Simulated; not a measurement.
Hf$_{8}$Si$_{7}$SnO$_{32}$ (cell with a defect)

Input

```
crystal:
  lattice:
    - [0.0, -6.6454903868, -6.014447509]
    - [6.6454903868, 0.0, 6.014447509]
    - [-6.6454903868, 0.0, 6.014447509]
  atoms:
    - { symbol: Hf, position: [0.0, 0.125, 0.625] }
    - { symbol: Hf, position: [0.5, 0.875, 0.875] }
    - { symbol: Hf, position: [0.0, 0.625, 0.125] }
    - { symbol: Hf, position: [0.5, 0.375, 0.375] }
    - { symbol: Hf, position: [0.0, 0.5, 0.5] }
    - { symbol: Hf, position: [0.5, 0.25, 0.75] }
    - { symbol: Hf, position: [0.0, 0.0, 0.0] }
    - { symbol: Hf, position: [0.5, 0.75, 0.25] }
    - { symbol: Sn, position: [0.5, 0.625, 0.625] }
    - { symbol: Si, position: [0.0, 0.375, 0.875] }
    - { symbol: Si, position: [0.5, 0.125, 0.125] }
    - { symbol: Si, position: [0.0, 0.875, 0.375] }
    - { symbol: Si, position: [0.0, 0.25, 0.25] }
    - { symbol: Si, position: [0.5, 0.0, 0.5] }
    - { symbol: Si, position: [0.0, 0.75, 0.75] }
    - { symbol: Si, position: [0.5, 0.5, 0.0] }
    - { symbol: O, position: [0.1841948239, 0.2515632976, 0.2515632976] }
    - { symbol: O, position: [0.6841948239, 0.0015632976, 0.5015632976] }
    - { symbol: O, position: [0.1841948239, 0.7515632976, 0.7515632976] }
    - { symbol: O, position: [0.6841948239, 0.5015632976, 0.0015632976] }
    - { symbol: O, position: [0.5, 0.6265632976, 0.4423684737] }
    - { symbol: O, position: [0.0, 0.3765632976, 0.6923684737] }
    - { symbol: O, position: [0.5, 0.1265632976, 0.9423684737] }
    - { symbol: O, position: [1.0, 0.8765632976, 0.1923684737] }
    - { symbol: O, position: [0.3158051761, 0.3173684737, 0.8173684737] }
    - { symbol: O, position: [0.8158051761, 0.0673684737, 0.0673684737] }
    - { symbol: O, position: [0.3158051761, 0.8173684737, 0.3173684737] }
    - { symbol: O, position: [0.8158051761, 0.5673684737, 0.5673684737] }
    - { symbol: O, position: [0.5, 0.4423684737, 0.6265632976] }
    - { symbol: O, position: [0.0, 0.1923684737, 0.8765632976] }
    - { symbol: O, position: [0.5, 0.9423684737, 0.1265632976] }
    - { symbol: O, position: [0.0, 0.6923684737, 0.3765632976] }
    - { symbol: O, position: [0.3158051761, 0.6234367024, 0.6234367024] }
    - { symbol: O, position: [0.8158051761, 0.3734367024, 0.8734367024] }
    - { symbol: O, position: [0.3158051761, 0.1234367024, 0.1234367024] }
    - { symbol: O, position: [0.8158051761, 0.8734367024, 0.3734367024] }
    - { symbol: O, position: [0.5, 0.6826315263, 0.9984367024] }
    - { symbol: O, position: [0.0, 0.4326315263, 0.2484367024] }
    - { symbol: O, position: [0.5, 0.1826315263, 0.4984367024] }
    - { symbol: O, position: [0.0, 0.9326315263, 0.7484367024] }
    - { symbol: O, position: [0.6841948239, 0.8076315263, 0.8076315263] }
    - { symbol: O, position: [0.1841948239, 0.5576315263, 0.0576315263] }
    - { symbol: O, position: [0.6841948239, 0.3076315263, 0.3076315263] }
    - { symbol: O, position: [0.1841948239, 0.0576315263, 0.5576315263] }
    - { symbol: O, position: [0.0, 0.2484367024, 0.4326315263] }
    - { symbol: O, position: [0.5, 0.9984367024, 0.6826315263] }
    - { symbol: O, position: [0.0, 0.7484367024, 0.9326315263] }
    - { symbol: O, position: [0.5, 0.4984367024, 0.1826315263] }
  host:
    lattice:
      - [-3.3227451934, 3.3227451934, 3.0072237545]
      - [3.3227451934, -3.3227451934, 3.0072237545]
      - [3.3227451934, 3.3227451934, -3.0072237545]
    atoms:
      - { symbol: Hf, position: [0.75, 0.25, 0.5] }
      - { symbol: Hf, position: [0.0, 0.0, 0.0] }
      - { symbol: Si, position: [0.25, 0.75, 0.5] }
      - { symbol: Si, position: [0.5, 0.5, 0.0] }
      - { symbol: O, position: [0.1347369474, 0.3189317713, 0.8158051761] }
      - { symbol: O, position: [0.0689317713, 0.7531265952, 0.6841948239] }
      - { symbol: O, position: [0.5031265952, 0.3189317713, 0.1841948239] }
      - { symbol: O, position: [0.0689317713, 0.3847369474, 0.3158051761] }
      - { symbol: O, position: [0.6152630526, 0.9310682287, 0.6841948239] }
      - { symbol: O, position: [0.6810682287, 0.8652630526, 0.1841948239] }
      - { symbol: O, position: [0.2468734048, 0.9310682287, 0.3158051761] }
      - { symbol: O, position: [0.6810682287, 0.4968734048, 0.8158051761] }
basis:
  ecutwfc: 420
  xc_grid: 2
kpoints:
  mp_grid: { grid: [2, 2, 2], shift: [0.5, 0.5, 0.5] }
hamiltonian:
  xc: pbe
scf:
  occupations: { method: gaussian, width: 0.01 }
output:
  forces: true
  stress: false
  eigenvalues: true
  charged_corrections:
    defect_position: [0.5, 0.625, 0.625]
    epsilon: [[12.6905, 0.0, 0.0], [0.0, 12.6905, 0.0], [0.0, 0.0, 12.4803]]
  write_density: true
  write_potential: true
  elf: true
  volumetric_format: npy
relax:
  adjacent_minimum: "off"
  f_tol: 0.025
  max_steps: 45
```

Command:

```sh
dft run input.yaml --threads 4 --pin off --max-ram 10240MiB --backend cpu --events-out ev --progress --plain --runs-dir out
```

The fields are those of the run's last geometry, not of the input's.

These are results of DFT PBE, scalar-relativistic, plane waves, PAW, not measurements.

Question: What will maps of the valence pseudo-density and electron localisation function show?

Answer: Si–O (1.61 Å): ρ at the midpoint is about 1.3 e/Å³; the ELF peaks at about 0.85 between the atoms; a polar covalent bond.
Sn–O (1.90 Å): the density is about 0.94 e/Å³ at the midpoint; the ELF peaks at about 0.80 in the valence shell of O, 0.6 Å from its nucleus, and is about 0.30 at the midpoint; no shared electron pair shows on this line.
Hf–O (2.04 Å): the density is about 0.84 e/Å³ at the midpoint; the ELF peaks at about 0.85 in the valence shell of O, 0.6 Å from its nucleus, and drops to about 0.20 between the two atoms; no localised pair shows between them.
Hf–O (2.15 Å): ρ is about 0.62 e/Å³ halfway; the ELF peaks at about 0.85 in the valence shell of O, 0.6 Å from its nucleus, and drops to about 0.15 between the two atoms; no localised pair shows between them.

Question: Metal or insulator at this level of theory?

Answer: It is gapped, with a Kohn–Sham gap of 4.5 eV on the k-point mesh (the band edges may lie off the mesh, which would make the gap smaller).

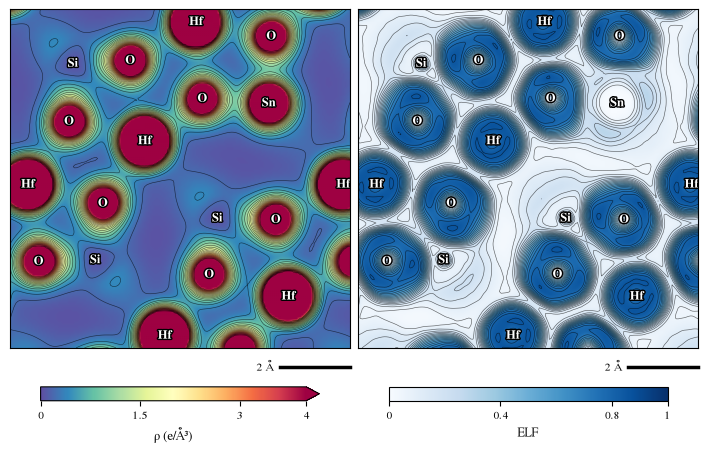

Computed valence pseudo-density and electron localisation function on the (011̄) plane of the calculation cell, in this order. 

Timing: the PBE relaxation behind this (48 atoms in its input) took 81 s of wall time on 4 threads of Intel Xeon 6975P-C (Granite Rapids), with a peak memory of 2.4 GiB. The machine was shared, and the program was a development build.
